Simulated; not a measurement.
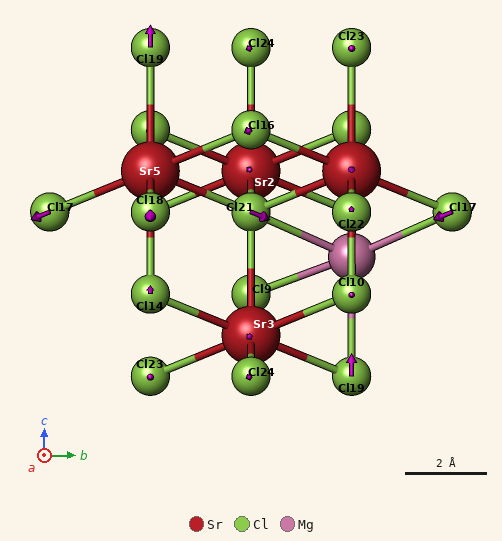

A relaxation of a defect cell of composition Sr$_{8}$MgCl$_{16}$ (cell charge +2). The starting structure is drawn; purple arrows show the displacements, at their true length.

Style: ball-and-stick. Shown: the atoms within 5.0 Å of the atom that moves most (axes of the conventional cell (2 times the calculation's cell) (origin shifted)), along the a axis. Lengths and directions refer to the drawn axes.

Case: Mg interstitial, charge +2, atoms relaxed.

All numbers below come from DFT PBE, scalar-relativistic, plane waves, PAW. Set-up: plane-wave cutoff 420 eV; k-point mesh 2 × 2 × 2; occupations gaussian; smearing width 0.02 eV; no spin polarisation; atoms relaxed in a fixed cell; force threshold 0.02 eV/Å; at most 60 steps.

> Atoms of which element are displaced furthest, and by how much?

Chlorine: up to 0.59 Å, against 0.17 Å for strontium.

> Describe the change and its energy.

The largest moves, 0.59 Å, are those of Cl atoms. Largest moves by element: Cl 0.59 Å, Sr 0.17 Å, Mg 0.15 Å. The cell stays as it was. Some distances before and after: Cl–Mg 3.196 → 2.461 Å, Cl–Sr 3.048 → 3.639 Å, Cl–Mg 3.026 → 2.464 Å, Cl–Mg 2.959 → 2.464 Å. Among the angles between lasting bonds that change: Sr–Cl–Mg 68.5° → 83.7°, Sr–Cl–Mg 69.7° → 83.8°, Sr–Cl–Sr 109.5° → 96.3°. Over 10 accepted moves (11 points after the start) the energy falls by 2.022 eV per cell of the calculation. The largest force component goes from 1.4 to 0.017 eV/Å. 1 step only repeated the SCF at the same geometry.

Limits of the set-up: the cell is charged, on a uniform background, and energies carry no finite-size correction.

Timing: the PBE relaxation behind this (25 atoms in its input) needed 2.4 min on 4 threads of Arm Neoverse V2, with a peak memory of 2.2 GiB. The command was `dft run input.yaml --threads 4 --pin off --max-ram 8192MiB --backend cpu --events-out ev --progress --plain --runs-dir out`. The host was shared, and the program was a development build.
